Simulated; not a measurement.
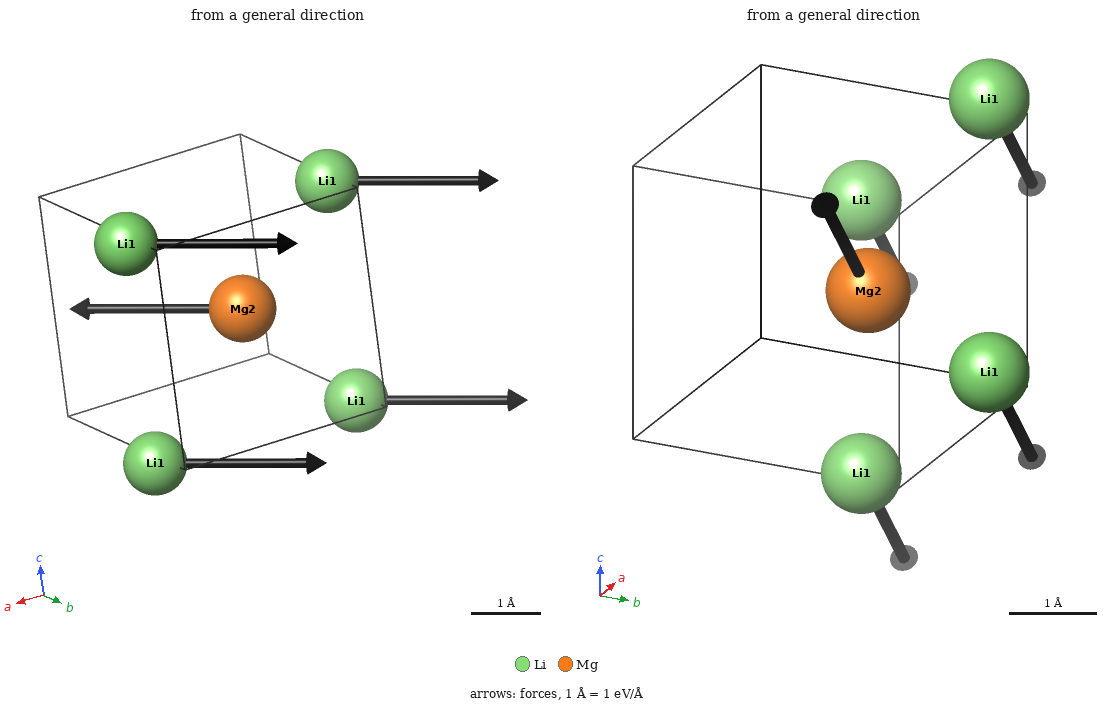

This spheres-only model is shown from two general directions. The wireframe shows the simulation cell. The arrows are the computed forces on the atoms.

System: LiMg. Method: DFT PBE, scalar-relativistic, plane waves, PAW; a 420 eV plane-wave basis, a 10×10×10 k-point grid, Gaussian smearing of 0.15 eV, no spin polarisation.

**Do the forces show a relaxed structure?**

No. The atoms still feel forces of up to about 2.1 eV/Å, far above a usual threshold of 0.01 to 0.03 eV/Å.

**Find the atom with the largest force.**

Li1 and Mg2, about 2.1 eV/Å.

The initial geometry was a structure listed in the Materials Project. The cell was then strained or its atoms displaced on purpose. It was run through an electronic-structure code as a DFT input.

The PBE single point behind this (2 atoms in its input) took 47 s of wall time on one thread of Intel Xeon at 2.5 GHz (Skylake/Cascade Lake), with a peak memory of 0.55 GiB. The host was shared, and the program was a development build.
